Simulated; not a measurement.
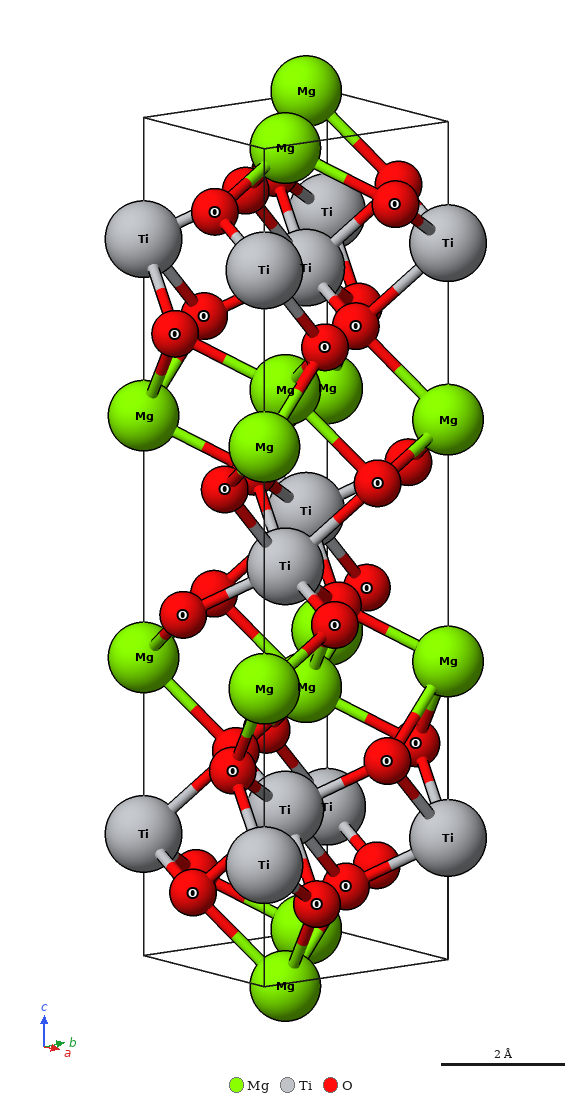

Shown here is a ball-and-stick view of the crystal, taken slightly off an axis. The edges of the conventional unit cell are marked.

The cell is given by a = 4.999 Å, b = 4.999 Å, c = 13.746 Å, α = 90.00°, β = 90.00°, γ = 120.00°.

The composition is MgTiO$_{3}$.

> State the lattice type.

Rhombohedral (trigonal R) lattice; the crystal system is trigonal.

> How is Ti coordinated?

Six O in a distorted octahedral arrangement at about 1.8 to 2.1 Å. Not all metal-metal contacts are counted.

> To which atoms is each O bonded?

Two Mg and two Ti (about 2.0 to 2.1 Å to Mg, 1.8 to 2.1 Å to Ti).

> How do the bonded atoms link up through the crystal?

The bonds build a three-dimensional framework.

The structure is a structure as deposited in the Crystallography Open Database, scaled to 96.7 % of the listed volume; no relaxation was done. A calculation with the program used it as input.

At this level of theory the cell isn't at rest (compressed, at 16 GPa and force components up to 0.7 eV/Å), so its distances can differ from those at equilibrium, the more so the softer the solid.

Run time: the run behind this (10 atoms in its input) took 2.1 min of wall time on one thread (processor not recorded). The program was a development build.
